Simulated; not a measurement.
Read the following structure.

```cif
data_structure
_symmetry_space_group_name_H-M 'P 42/m n m'
_symmetry_Int_Tables_number 136
_cell_length_a 4.7374
_cell_length_b 4.7374
_cell_length_c 3.1864
_cell_angle_alpha 90.000
_cell_angle_beta 90.000
_cell_angle_gamma 90.000
_cell_volume 71.51
loop_
_atom_site_label
_atom_site_type_symbol
_atom_site_symmetry_multiplicity
_atom_site_Wyckoff_symbol
_atom_site_fract_x
_atom_site_fract_y
_atom_site_fract_z
_atom_site_occupancy
Sn1 Sn 2 a 0.50000 0.50000 0.50000 1
O1 O 4 g 0.80562 0.80562 0.50000 1
```

Summarise the structure in words.

Formula: SnO$_{2}$. Space group: P4_2/mnm (No. 136). Lattice: primitive tetragonal. In terms of structure types, this is rutile. The cell has 6 atoms, namely 2 Sn, 4 O. The Sn atoms are each bonded to six O in a distorted octahedral arrangement at 2.05 to 2.06 Å. The O atoms are each bonded to three Sn at 2.05 to 2.06 Å. The bonds build a three-dimensional framework.

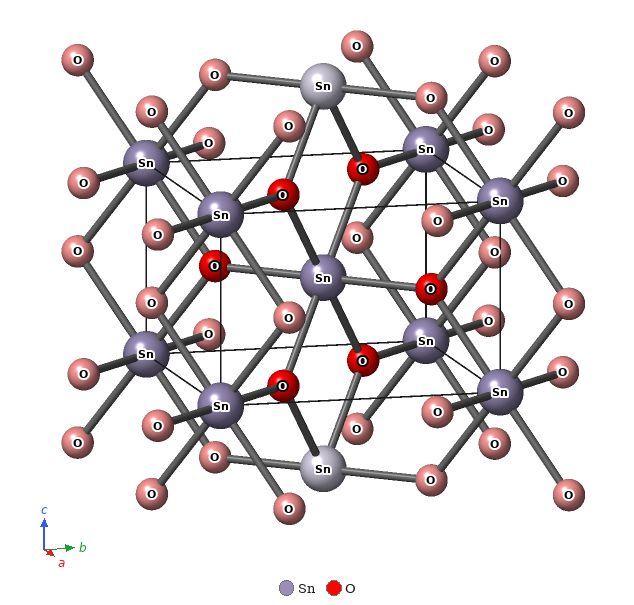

Ball-and-stick representation of a periodic structure, projected slightly off an axis. The edges of the conventional unit cell are marked. Atoms just outside the outline that bond to atoms inside are added, in fainter colours. Colours: tin purple, oxygen red.

Source of the structure: a measured structure from the Crystallography Open Database. Earlier steps of the study may have refined or changed the cell and positions. The program was used for an electronic-structure calculation on it.

At this level of theory the cell isn't at rest (compressed, at 11 GPa), so its distances can differ from those at equilibrium, the more so the softer the solid.

Run time: the PBE single point behind this (18 atoms in its input) took 2.1 s (wall time) on 4 threads of Intel Xeon 6975P-C (Granite Rapids). The command was `dft run input.yaml --threads 4 --pin off --max-ram 5120MiB --backend cpu --events-out ev --progress --plain --runs-dir out`. The host was shared, and the program was a development build.
